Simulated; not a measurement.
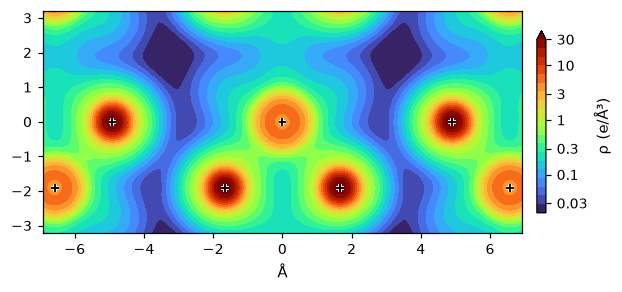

The valence electron density on a plane through atoms (crosses mark nuclei in the plane).

Theory: DFT, r2SCAN, plane waves, PAW.

Candidates:
A. Te, a = 4.72 Å, b = 4.72 Å, c = 6.28 Å, α = 90.00°, β = 90.00°, γ = 120.00°. Space group P3₁21; a cell that goes back to a database of computed crystals (as listed there, or changed since), not necessarily the ambient phase; started from the database structure prototype, which need not be the ambient phase; changed on purpose from its base cell (hydrostatic strain +5.6%); computed pressure about −2 GPa in this cell.
B. WSe2, a = 3.30 Å, b = 3.30 Å, c = 13.15 Å, α = 90.00°, β = 90.00°, γ = 120.00°. Space group P6₃/mmc; a cell that goes back to a database of computed crystals (as listed there, or changed since), not necessarily the ambient phase; started from the database structure prototype, which need not be the ambient phase.
C. MoSe2, a = 3.31 Å, b = 3.31 Å, c = 13.09 Å, α = 90.00°, β = 90.00°, γ = 120.00°. Space group P6₃/mmc; started from the measured structure prototype, which need not be the ambient phase; computed without spin polarisation.

Question: Which system is this?

Answer: Candidate B: WSe2 on the (110) plane of the conventional cell, which holds W and Se. W–Se (2.53 Å): ρ at the midpoint is about 0.56 e/Å³.

Time and hardware: 3 timed runs behind this (r2SCAN single point; inputs of 3 to 6 atoms) needed 5 to 13 s of wall time each, on 4 threads of Arm Neoverse V1 or Arm Neoverse V2. Launch command: `dft run input.yaml --threads 4 --pin off --max-ram 5529MiB --backend cpu --events-out ev --progress --plain --runs-dir out`. The hosts were shared, and the program was a development build.
